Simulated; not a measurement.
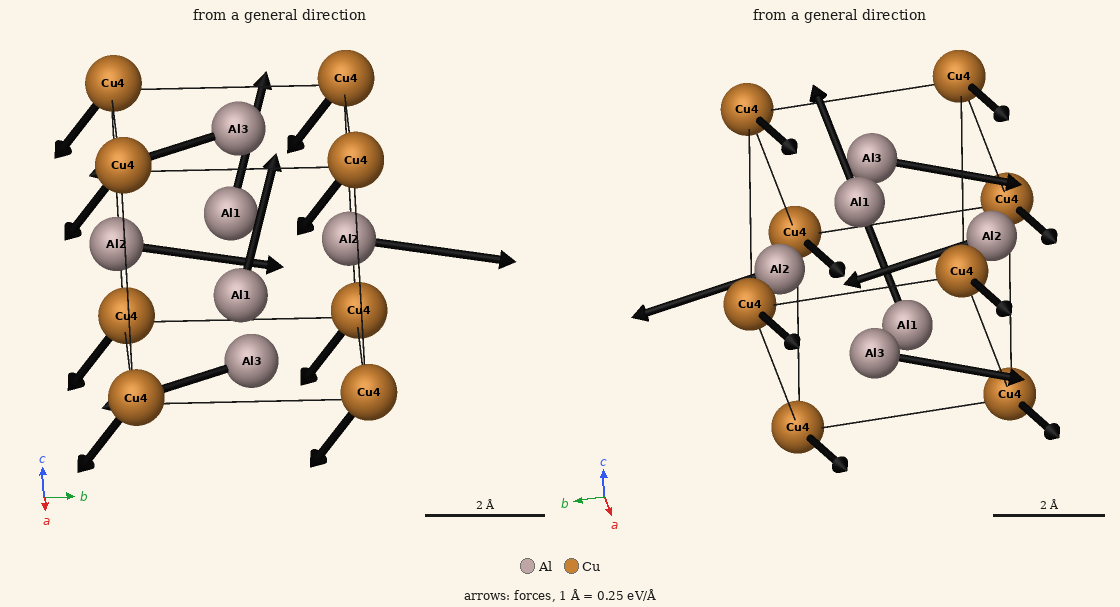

Shown here is a spheres-only view of the crystal, taken from two general directions. The simulation cell is drawn as a box. The arrows are the computed forces on the atoms.

System: Al3Cu. Method used: DFT PBEsol, scalar-relativistic, plane waves, PAW. It ran with a basis cut at 420 eV, k-grid 10×10×10, Gaussian smearing of 0.1 eV, no spin polarisation.

### Is the structure at rest?

No. The atoms still feel forces of up to about 0.61 eV/Å, far above a usual threshold of 0.01 to 0.03 eV/Å.

### State the average force for each kind of atom.

Mean magnitudes: about Al 0.57 eV/Å, Cu 0.37 eV/Å.

The structure was taken from a structure listed in the Materials Project. The cell was then strained or its atoms displaced on purpose. The program was used for an electronic-structure calculation on it.

The PBEsol single point behind this (4 atoms in its input) took 24 s on one thread (processor not recorded). Launch command: `dft run input.yaml --threads 1 --pin off --max-ram 1331MiB --backend cpu --events-out ev --progress --plain --runs-dir out`. The program was a development build.
